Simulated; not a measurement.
## Single-point calculation of Ga₁₆NO₂₃ (part 2 of 2)

The same run, continued: Ga₁₆NO₂₃ (defect cell, 40 atoms in the cell); DFT PBE, scalar-relativistic, plane waves, PAW, spin-polarised; cutoff 420 eV, 2×2×1 k-mesh, Gaussian smearing of 0.05 eV, collinear spins. The structure derives from an entry of the Crystallography Open Database.

**The program's output, continued**
```
  k-point 1 ↑: bands = ["-10.4440", "-10.3676", "-9.9158", "-9.8503", "-9.5991", "-9.5485", "-9.5274", "-9.4215", "-9.3841", "-9.3596", "-9.2954", "-9.2303", "-9.2123", "-9.1615", "-9.1414", "-9.0747", "-8.9982", "-8.9755", "-8.9410", "-8.9050", "-8.8811", "-8.8075", "-8.7914", "-6.0025", "-4.7029", "-4.7008", "-4.6775", "-4.6666", "-4.6644", "-4.6258", "-4.5970", "-4.5918", "-4.5778", "-4.5637", "-4.5604", "-4.5563", "-4.5515", "-4.5439", "-4.5232", "-4.5200",
      "-4.5081", "-4.5060", "-4.4991", "-4.4948", "-4.4837", "-4.4724", "-4.4540", "-4.4471", "-4.4447", "-4.4365", "-4.4273", "-4.4236", "-4.4175", "-4.4110", "-4.4049", "-4.3869", "-4.3800", "-4.3658", "-4.3410", "-4.3399", "-4.3293", "-4.3263", "-4.3216", "-4.3048", "-4.2960", "-4.2876", "-4.2807", "-4.2754", "-4.2649", "-4.2631", "-4.2442", "-4.2335", "-4.2254", "-4.2142", "-4.2073", "-4.2016", "-4.1998", "-4.1902", "-4.1793", "-4.1761",
      "-4.1614", "-4.1567", "-4.1333", "-4.1188", "-4.1153", "-4.0936", "-4.0868", "-4.0721", "-4.0528", "-4.0213", "-4.0083", "-3.9973", "-3.9345", "-3.8858", "-3.8577", "-3.8091", "-3.7595", "-3.6736", "-3.5786", "-3.4992", "-3.4250", "-3.3801", "-3.3380", "-2.8154", "1.4121", "1.4196", "1.4791", "1.7326", "1.8892", "2.0572", "2.1591", "2.4336", "2.4580", "2.4670", "2.5035", "2.6229", "3.1902", "3.2568", "3.3112", "3.5583",
      "3.7445", "4.1114", "4.4436", "4.6374", "4.6519", "4.6654", "4.7043", "4.9257", "5.0672", "5.0857", "5.1738", "5.1905", "5.2923", "5.3102", "5.3252", "5.4038", "5.4367", "5.5619", "5.8047", "5.9220", "5.9542", "6.0397", "6.1312", "6.2530", "6.2835", "6.3468", "6.3554", "6.4564", "6.4731", "6.5035", "6.7299", "6.8164", "6.8983", "6.9285", "6.9578", "7.0115", "7.0517", "7.1041", "7.1609", "7.1969",
      "7.2690", "7.3248", "7.4697", "7.4829", "7.4993", "7.5222", "7.5525", "7.5951", "7.6169", "7.6720", "7.6942", "7.8000", "8.1204", "8.1399", "8.1654", "8.2400", "12.4205", "12.5059", "13.9196", "14.0538", "14.1723", "14.4238", "14.4394", "14.7226", "14.7527", "14.8548", "15.1894", "15.2425", "15.5199", "15.7891", "16.0785"]
  k-point 2 ↑: bands = ["-10.2441", "-10.2034", "-9.9406", "-9.8600", "-9.6579", "-9.6353", "-9.4498", "-9.4381", "-9.4010", "-9.3874", "-9.3306", "-9.3155", "-9.2210", "-9.1844", "-9.1153", "-9.0995", "-9.0763", "-9.0069", "-8.9365", "-8.9177", "-8.8607", "-8.8431", "-8.7995", "-6.0266", "-4.6470", "-4.6457", "-4.6301", "-4.6281", "-4.6156", "-4.6072", "-4.5784", "-4.5752", "-4.5718", "-4.5684", "-4.5591", "-4.5577", "-4.5518", "-4.5432", "-4.5198", "-4.5150",
      "-4.5054", "-4.4982", "-4.4925", "-4.4894", "-4.4739", "-4.4684", "-4.4663", "-4.4559", "-4.4486", "-4.4475", "-4.4420", "-4.4365", "-4.4308", "-4.4232", "-4.4075", "-4.3996", "-4.3933", "-4.3885", "-4.3803", "-4.3719", "-4.3653", "-4.3544", "-4.3439", "-4.3384", "-4.3241", "-4.3161", "-4.2966", "-4.2868", "-4.2809", "-4.2718", "-4.2637", "-4.2528", "-4.2421", "-4.2333", "-4.2240", "-4.2124", "-4.2107", "-4.2071", "-4.1797", "-4.1688",
      "-4.1584", "-4.1496", "-4.1040", "-4.1008", "-4.0884", "-4.0779", "-4.0669", "-4.0587", "-4.0144", "-4.0072", "-3.9547", "-3.9492", "-3.9093", "-3.9000", "-3.8982", "-3.8636", "-3.7588", "-3.7228", "-3.6027", "-3.5595", "-3.4781", "-3.4556", "-3.4075", "-2.9390", "1.5482", "1.5643", "2.2722", "2.2855", "2.3882", "2.4478", "2.4995", "2.5406", "2.7360", "2.7662", "2.9777", "3.0157", "3.3988", "3.4086", "3.4532", "3.4850",
      "4.0330", "4.0575", "4.1335", "4.1464", "4.4893", "4.5260", "4.7236", "4.7441", "4.8627", "4.8661", "5.0840", "5.1021", "5.1340", "5.1654", "5.2467", "5.2689", "5.4323", "5.4797", "5.5369", "5.5596", "5.6028", "5.6337", "5.9289", "6.0004", "6.0446", "6.0718", "6.1882", "6.2353", "6.2617", "6.3192", "6.3696", "6.4526", "6.7125", "6.7362", "6.7674", "6.8013", "6.9612", "7.0159", "7.0768", "7.1169",
      "7.2277", "7.2618", "7.2990", "7.4303", "7.4807", "7.5048", "7.5244", "7.6210", "7.6493", "7.7302", "7.7376", "7.7763", "8.1182", "8.1415", "8.1527", "8.2140", "13.1294", "13.1804", "14.3988", "14.4120", "14.6056", "14.6638", "14.7663", "14.8917", "15.1902", "15.2592", "15.3844", "15.4730", "15.9072", "15.9774", "16.3008"]
  k-point 3 ↓: bands = ["-10.1264", "-10.0914", "-9.9869", "-9.9145", "-9.6530", "-9.6353", "-9.5957", "-9.5315", "-9.4236", "-9.4071", "-9.3434", "-9.3131", "-9.1444", "-9.1130", "-9.0999", "-9.0370", "-9.0037", "-8.9793", "-8.9184", "-8.8913", "-8.8508", "-8.8359", "-8.8073", "-5.4493", "-4.6475", "-4.6467", "-4.6275", "-4.6240", "-4.6142", "-4.6133", "-4.5792", "-4.5755", "-4.5731", "-4.5662", "-4.5613", "-4.5528", "-4.5418", "-4.5328", "-4.5209", "-4.5143",
      "-4.5129", "-4.5071", "-4.5024", "-4.4913", "-4.4849", "-4.4744", "-4.4619", "-4.4584", "-4.4487", "-4.4439", "-4.4376", "-4.4244", "-4.4215", "-4.4128", "-4.4089", "-4.3999", "-4.3981", "-4.3908", "-4.3800", "-4.3766", "-4.3639", "-4.3574", "-4.3463", "-4.3331", "-4.3169", "-4.3070", "-4.3031", "-4.2983", "-4.2715", "-4.2686", "-4.2541", "-4.2488", "-4.2409", "-4.2354", "-4.2216", "-4.2185", "-4.2071", "-4.2003", "-4.1878", "-4.1743",
      "-4.1707", "-4.1554", "-4.1307", "-4.1154", "-4.0862", "-4.0815", "-4.0690", "-4.0662", "-4.0546", "-4.0488", "-3.9358", "-3.9307", "-3.8348", "-3.8170", "-3.8007", "-3.7864", "-3.6808", "-3.6670", "-3.6430", "-3.5546", "-3.5327", "-3.5264", "-3.4430", "-2.5163", "1.5765", "1.6189", "2.0750", "2.0849", "2.3566", "2.4165", "2.6670", "2.6843", "2.7366", "2.7872", "3.1619", "3.2036", "3.6675", "3.6787", "3.7161", "3.7462",
      "3.9867", "4.0229", "4.2380", "4.2880", "4.3078", "4.3442", "4.4802", "4.5478", "4.6713", "4.7149", "4.8347", "4.8614", "4.8909", "4.9669", "5.0649", "5.1268", "5.3057", "5.3309", "5.3995", "5.5113", "5.7045", "5.7603", "5.9486", "6.0185", "6.0559", "6.2143", "6.2457", "6.2577", "6.3604", "6.3821", "6.4925", "6.5558", "6.8550", "6.8767", "7.0598", "7.1156", "7.1405", "7.1778", "7.2591", "7.3155",
      "7.3621", "7.4122", "7.4210", "7.4858", "7.4936", "7.5858", "7.5954", "7.6705", "7.7963", "7.8273", "7.9305", "8.0263", "8.0957", "8.1612", "8.2838", "9.7363", "13.3993", "13.4556", "14.2353", "14.2763", "14.3842", "14.3940", "14.4461", "14.6370", "14.9714", "15.0156", "15.4318", "15.5072", "16.1296", "16.1541", "16.2514"]
--- Löwdin populations: 40 sites ---
  site symbol       q [e]    m [muB]
     0     Ga     11.9509    -0.0006
     1     Ga     11.9481    -0.0003
     2     Ga     11.9486    -0.0000
     3     Ga     12.0121    -0.0105
     4     Ga     11.9503    -0.0019
     5     Ga     11.9517    -0.0011
     6     Ga     11.9517     0.0013
     7     Ga     11.9535    -0.0010
     8     Ga     11.9738    -0.0002
     9     Ga     12.0228    -0.0111
    10     Ga     11.9737    -0.0003
    11     Ga     12.0228    -0.0112
    12     Ga     11.9740    -0.0005
    13     Ga     11.9735     0.0011
    14     Ga     11.9738    -0.0001
    15     Ga     11.9740    -0.0011
    16      N      5.5102     0.8680
    17      O      6.6615    -0.0039
    18      O      6.6560     0.0002
    19      O      6.6578     0.0002
    20      O      6.6539     0.0198
    21      O      6.6531     0.0197
    22      O      6.6565     0.0017
    23      O      6.6568     0.0010
    24      O      6.6363     0.0086
    25      O      6.6351     0.0001
    26      O      6.6294     0.0008
    27      O      6.6311     0.0037
    28      O      6.6330     0.0018
    29      O      6.6348     0.0111
    30      O      6.6326     0.0060
    31      O      6.6355     0.0093
    32      O      6.6509     0.0006
    33      O      6.6501     0.0002
    34      O      6.6477     0.0272
    35      O      6.6474     0.0288
    36      O      6.6501     0.0120
    37      O      6.6499     0.0136
    38      O      6.6496     0.0038
    39      O      6.6507     0.0019
  spilling = 0.003062 (of n_electrons = 351.000000)
--- Band densities, each state counted as filled ---
  window                                       electrons  max residual (eV)  cut levels
  e_range: [-1.17, -0.56]            4.250000 + 5.000000             1.4e-6           0
  e_range: [0.56, 1.17]              0.000000 + 1.000000             1.6e-6           0
  e_range: [0.54, 0.72]              0.000000 + 1.000000             1.6e-6           0
```

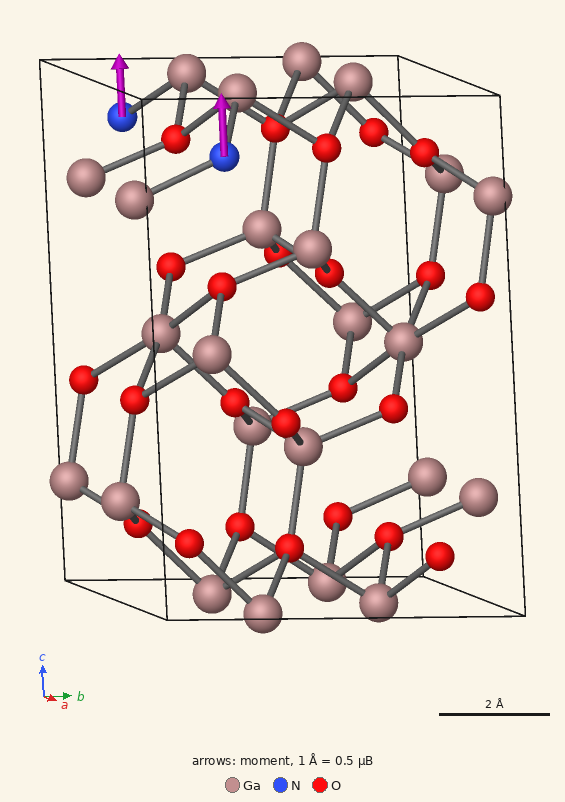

*Magnetic moments of the sites as pink arrows (ball-and-stick view of the cell of the calculation, seen slightly off an axis); small moments hardly show. The run is collinear, so the axis drawn is arbitrary.*

Site moments: N17 (0.58 μB). They are counted near the atoms and needn't add up to the moment of the cell. Atoms are counted from 1 in the order of the input.

The run was set up as follows.

**The input**
```yaml
crystal:
  lattice:
    - [0.0, -6.0742, -1.0e-06]
    - [4.721011, 1.51855, 5.630009]
    - [-7.492989, 1.51855, 5.630009]
  atoms:
    - { symbol: Ga, position: [0.1995385722, 0.4889794615, 0.3078304021] }
    - { symbol: Ga, position: [0.4489536099, 0.9882704752, 0.807587789] }
    - { symbol: Ga, position: [0.6983523591, 0.4878041071, 0.306475834] }
    - { symbol: Ga, position: [0.9465142718, 0.9814239289, 0.8028351001] }
    - { symbol: Ga, position: [0.0510965587, 0.0106401664, 0.194752599] }
    - { symbol: Ga, position: [0.3015770041, 0.5128475724, 0.6935537826] }
    - { symbol: Ga, position: [0.5510264726, 0.0112030516, 0.1938230399] }
    - { symbol: Ga, position: [0.8006939142, 0.5119111811, 0.6933143629] }
    - { symbol: Ga, position: [0.0778623529, 0.8154209837, 0.4962957284] }
    - { symbol: Ga, position: [0.3301595233, 0.3162842357, 0.9965810798] }
    - { symbol: Ga, position: [0.5780835718, 0.8156548164, 0.4958630404] }
    - { symbol: Ga, position: [0.8264439736, 0.3164925891, 0.996616751] }
    - { symbol: Ga, position: [0.171869369, 0.6835348143, 0.0041557329] }
    - { symbol: Ga, position: [0.4217377404, 0.1835517629, 0.5047805024] }
    - { symbol: Ga, position: [0.6715429789, 0.6843521719, 0.0031763405] }
    - { symbol: Ga, position: [0.921415403, 0.1836970959, 0.5026530651] }
    - { symbol: "N", position: [0.0265637166, 0.2155830451, 0.8903778547], spin: 0.58 }
    - { symbol: O, position: [0.5271890793, 0.2218061004, 0.8858549587] }
    - { symbol: O, position: [0.2774560992, 0.7240414701, 0.3852662216] }
    - { symbol: O, position: [0.7768454698, 0.7228023251, 0.3835168107] }
    - { symbol: O, position: [0.2209653976, 0.2766600635, 0.6169197679], spin: 0.02 }
    - { symbol: O, position: [0.7247830594, 0.2758292998, 0.6170795449], spin: 0.02 }
    - { symbol: O, position: [0.4733193008, 0.7776967165, 0.1145129938] }
    - { symbol: O, position: [0.9720760194, 0.7775589616, 0.114351196] }
    - { symbol: O, position: [0.14156364, 0.4557770341, 0.1105852482], spin: 0.01 }
    - { symbol: O, position: [0.3900691837, 0.9524181134, 0.6084196357] }
    - { symbol: O, position: [0.6396666251, 0.4520896519, 0.1077788143] }
    - { symbol: O, position: [0.8883497938, 0.9490113377, 0.6049954665] }
    - { symbol: O, position: [0.1108740534, 0.0485425436, 0.3931313098] }
    - { symbol: O, position: [0.359920757, 0.5479579572, 0.8917941535], spin: 0.01 }
    - { symbol: O, position: [0.6101960844, 0.0485806636, 0.3925005299], spin: 0.01 }
    - { symbol: O, position: [0.8600313372, 0.5486624441, 0.8915944814], spin: 0.01 }
    - { symbol: O, position: [0.0623053026, 0.6226140468, 0.6286569749] }
    - { symbol: O, position: [0.5624155334, 0.6222052341, 0.6280731569] }
    - { symbol: O, position: [0.3132482639, 0.1242158196, 0.1321629186], spin: 0.02 }
    - { symbol: O, position: [0.8143953303, 0.1241937965, 0.1320067039], spin: 0.03 }
    - { symbol: O, position: [0.1860326207, 0.8706555967, 0.8677722237], spin: 0.01 }
    - { symbol: O, position: [0.6834006277, 0.8706069602, 0.8669410802], spin: 0.01 }
    - { symbol: O, position: [0.4371619984, 0.3760810924, 0.3719023192] }
    - { symbol: O, position: [0.9366928556, 0.3763679343, 0.3706529227] }
magnetization:
  spin_polarized: true
basis:
  ecutwfc: 420
  fft_grid_basis: typed
kpoints:
  mp_grid: { grid: [2, 2, 1] }
hamiltonian:
  xc: pbe
  pseudopotentials: { kind: paw }
scf:
  occupations: { method: gaussian, width: 0.05 }
  n_extra_bands: 15
output:
  forces: true
  stress: false
  eigenvalues: true
  bader: false
  write_density: false
  volumetric_format: npy
  populations: true
  band_densities:
    - { e_range: [-1.17, -0.56] }
    - { e_range: [0.56, 1.17] }
    - { e_range: [0.54, 0.72] }
  dos:
    e_range: [-30, 8]
    de: 0.02
    method: { smearing: { sigma: 0.03, scheme: gaussian } }
    projected: { site_lists: { Ga: [Ga], "N": ["N"], O: [O] } }
checkpoint:
  read: start.run
  write: ck
  compress: false
  write_wavefunctions: false
  write_every: 100000
```

Run as:
```bash
dft run input.yaml --threads 4 --pin off --max-ram 10240MiB --backend cpu --events-out ev --progress --plain --runs-dir out
```

**Key numbers**

```tsv
quantity	value
outcome	converged
electrons treated	351
free energy	−73974.1177 eV
Fermi energy	9.045 eV
gap on the k-point mesh	1.13 eV
net moment of the cell	1.00 μB
integrated absolute moment	1.10 μB
largest force (length of the vector)	0.021 eV/Å
hardware	4 threads of Arm Neoverse N1, 98 GiB of memory available, shared host
wall time	1.7 min (CPU time 6.8 min)
peak memory	2.3 GiB
```

Notes on the run: the state was not tested for a lower one. The k-point mesh is coarse for a cell of this size, so the results may not be converged.
